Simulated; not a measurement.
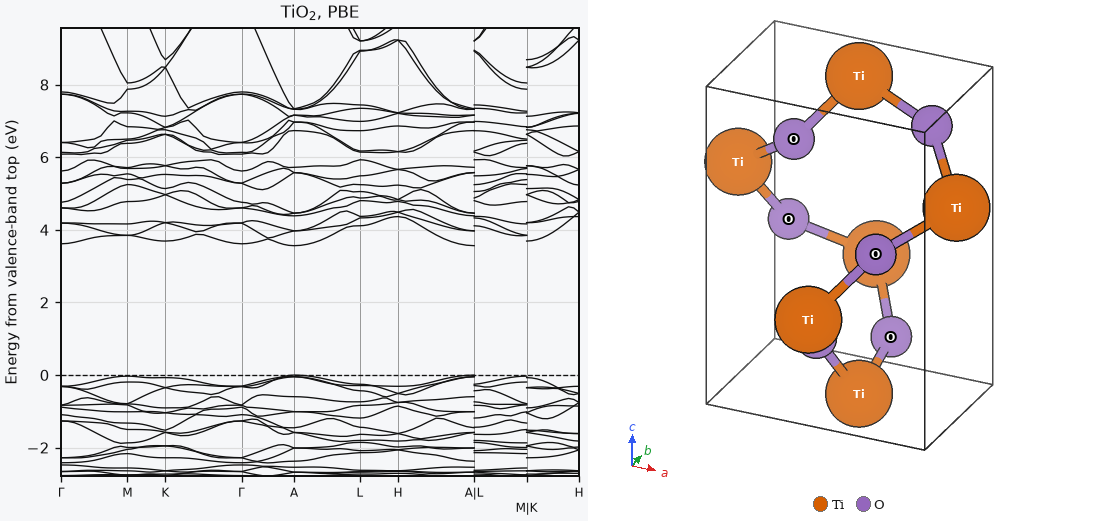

Band structure, beside the structure. Energies are counted from the top of the valence band.

Calculation on TiO₂, space group P3_121, 9 atoms in the cell; a = 5.582 Å, c = 6.082 Å (hexagonal axes).

Computed with an electronic-structure code: PBE, JTH PAW, no spin polarisation, no spin-orbit coupling, 6×6×5 k mesh, 1380 eV cutoff, Fermi-Dirac smearing of 0.05 eV.

Read off the fundamental gap and say whether it is direct.

A wide-gap semiconductor or insulator. The gap along this path is 3.57 eV and direct: both edges lie at A. At Γ the lowest conduction band lies only 0.05 eV higher. At M the top valence band lies only 0.03 eV lower.

How much do the top valence band and the lowest conduction band disperse along the path?

The top valence band spans 0.4 eV and the lowest conduction band 0.8 eV.

How many bands meet at the valence-band top?

The top valence level at A is a single band, not degenerate (spin aside). The next level lies only 0.04 eV lower.

What are the direct gaps at H, Γ and K?

The direct gaps are 4.68 eV at H, 3.92 eV at Γ and 3.76 eV at K.

LDA, GGA and most meta-GGA functionals understate gaps. The usual form of TiO2 is rutile or anatase.

Cost: the PBE band structure behind this (9 atoms in its input) needed 2.7 min (wall time) on 4 threads of Arm Neoverse N1, with a peak memory of 3.1 GiB. Launch command: `dft run input.yaml --threads 4 --pin off --max-ram 11264MiB --backend cpu --events-out ev --progress --plain --runs-dir out`. The host was shared with other jobs. The program was a development build.
